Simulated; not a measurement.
Start from this file.

```cif
data_structure
_symmetry_space_group_name_H-M 'P 1'
_symmetry_Int_Tables_number 1
_cell_length_a 6.1868
_cell_length_b 6.1868
_cell_length_c 6.1868
_cell_angle_alpha 90.000
_cell_angle_beta 90.000
_cell_angle_gamma 90.000
_cell_volume 236.81
loop_
_atom_site_label
_atom_site_type_symbol
_atom_site_fract_x
_atom_site_fract_y
_atom_site_fract_z
_atom_site_occupancy
Al1 Al 0.25000 0.75000 0.75000 1
Al2 Al 0.25000 0.25000 0.75000 1
Pt1 Pt 0.00000 0.00000 0.00000 1
Al3 Al 0.25000 0.25000 0.25000 1
Al4 Al 0.25000 0.75000 0.25000 1
Pt2 Pt 0.00000 0.50000 0.50000 1
Al5 Al 0.75000 0.75000 0.25000 1
Al6 Al 0.75000 0.25000 0.25000 1
Pt3 Pt 0.50000 0.00000 0.50000 1
Al7 Al 0.75000 0.25000 0.75000 1
Al8 Al 0.75000 0.75000 0.75000 1
Pt4 Pt 0.50000 0.50000 0.00000 1
```

**Summarise the structure in words.**

Formula: Al2Pt. The atoms follow space group Fm-3m (No. 225); the Bravais lattice is face-centred cubic. Prototype: fluorite (CaF₂ type). It has 12 atoms to the cell (8 Al, 4 Pt). Around each Al lie four Pt in a tetrahedral arrangement at 2.68 Å. Pt is linked to eight Al in a cubic arrangement at 2.68 Å. The bonds build a three-dimensional framework.

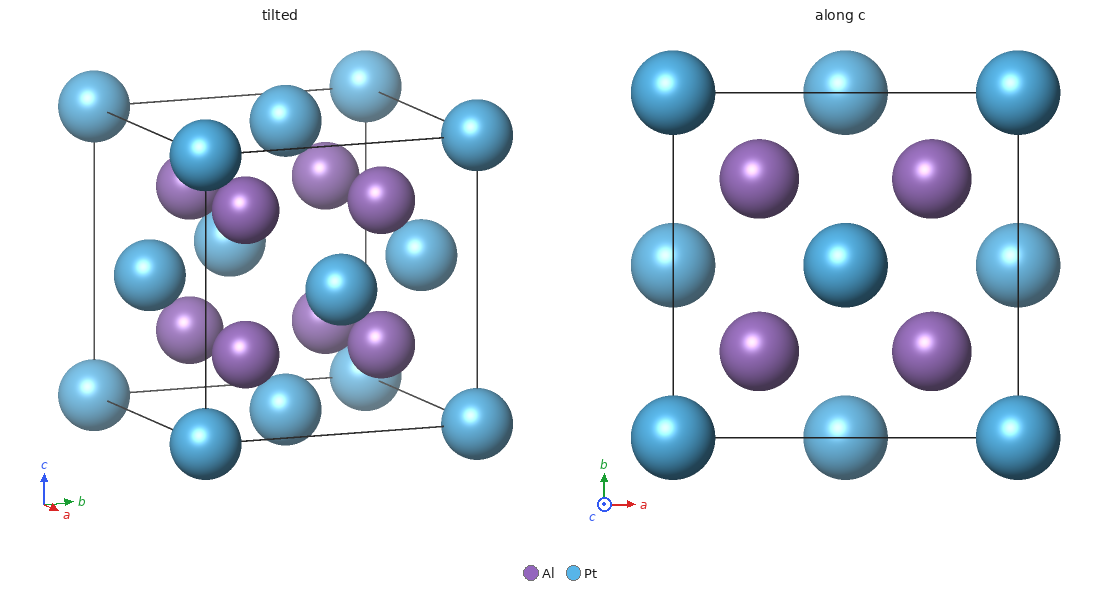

Crystal structure, spheres-only style, seen slightly off an axis and along the c axis. The parallelepiped is the conventional unit cell.

Its origin is a structure as deposited in the Crystallography Open Database. The cell was then strained or its atoms displaced on purpose. An electronic-structure calculation with the program was run on it.

At this level of theory the run's own cell isn't at rest (stretched, at -12 GPa), so its distances can differ from those at equilibrium, the more so the softer the solid.

Cost: the PBE single point behind this (3 atoms in its input) took 6.6 s of wall time on one thread (processor not recorded). The command was `dft run input.yaml --threads 1 --pin off --max-ram 1331MiB --backend cpu --events-out ev --progress --plain --runs-dir out`. The program was a development build.
